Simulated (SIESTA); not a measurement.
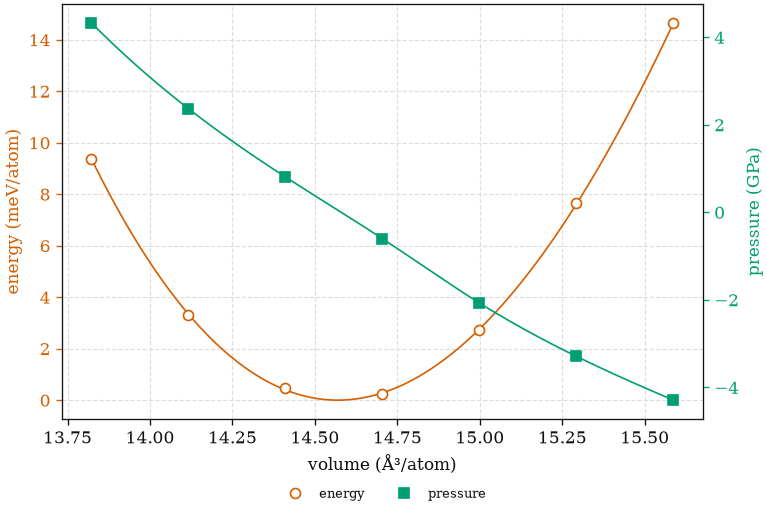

Method: DFT in numerical atomic orbitals with pseudopotentials, collinear spins; energies at scaled volumes of the given cell, shape and fractions fixed, counted from the fit's minimum, third-order Birch-Murnaghan fit (SIESTA 5.4.2). Level: PBEsol, collinear spin.

k mesh 4×4×4; occupations Fermi–Dirac; smearing width 0.05 eV; potentials PseudoDojo 0.4 standard, converted to PSML, two zetas on semicore shells; program settings basis DZP, mesh cutoff 800 Ry.

Cell as given: a = 4.189 Å, b = 4.189 Å, c = 4.189 Å, α = 90.00°, β = 90.00°, γ = 90.00°; 5 atoms.

Caption: Energy and pressure against volume for KMnF₃, space group Pm-3m (No. 221).

A third-order Birch–Murnaghan fit gives V0 = 14.57 Å³/atom, B0 = 72.8 GPa and B′ = 3.3. The energy is 9.39 meV/atom at volume 13.82 Å³/atom and 14.65 meV/atom at 15.59 Å³/atom; the lowest computed point is at volume 14.70 Å³/atom (0.26 meV/atom), in a single well. The pressure falls from 4.33 GPa at volume 13.82 Å³/atom to −4.29 GPa at 15.59 Å³/atom, and changes sign near 14.58 Å³/atom.

Note: mulliken charges of long orbitals; short basis over semicore shells.

Cost: the PBEsol equation of state behind this (5 atoms in its input) took 15 min (wall time) on one thread of Arm Neoverse V1. The host was shared with other jobs, which can slow a run.
